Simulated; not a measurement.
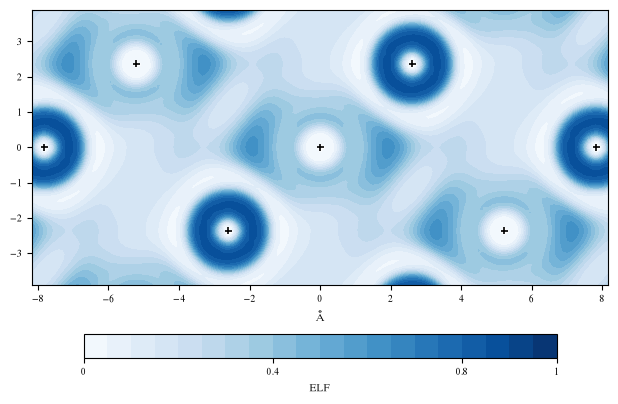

The ELF on a plane through atoms (crosses mark nuclei in the plane).

Computed with DFT PBE, scalar-relativistic, plane waves, PAW.

Candidates:
A. Y2SeO2, a = 3.88 Å, b = 3.88 Å, c = 6.62 Å, α = 90.00°, β = 90.00°, γ = 120.00°. Space group P-3m1; a cell that goes back to a database of computed crystals (as listed there, or changed since), not necessarily the ambient phase.
B. ZrN, a = 4.59 Å, b = 4.59 Å, c = 4.59 Å, α = 90.00°, β = 90.00°, γ = 90.00°. Space group Fm-3m; a cell that goes back to a database of computed crystals (as listed there, or changed since), not necessarily the ambient phase; computed without spin polarisation.
C. SrTl, a = 4.10 Å, b = 4.10 Å, c = 15.65 Å, α = 90.00°, β = 90.00°, γ = 120.00°. Space group R-3m; a cell that goes back to a database of computed crystals (as listed there, or changed since), not necessarily the ambient phase; computed without spin polarisation.

Question: Which system is this?

Answer: Candidate C: SrTl on the (110) plane of the conventional cell, which holds Tl and Sr. Sr–Tl (3.52 Å): the ELF is about 0.20 at the midpoint and 0.10 at its lowest between the atoms: no localised pair shows between them.

Wall time of the runs: PBE single point (5 atoms), 21 s; PBE cell relaxation (2 runs, 2 atoms), 14 to 53 s each. They ran on one thread of Arm Neoverse N1 or Arm Neoverse V1 (where recorded). This isn't a like-for-like benchmark. Some hosts were shared with other jobs. The program was a development build.
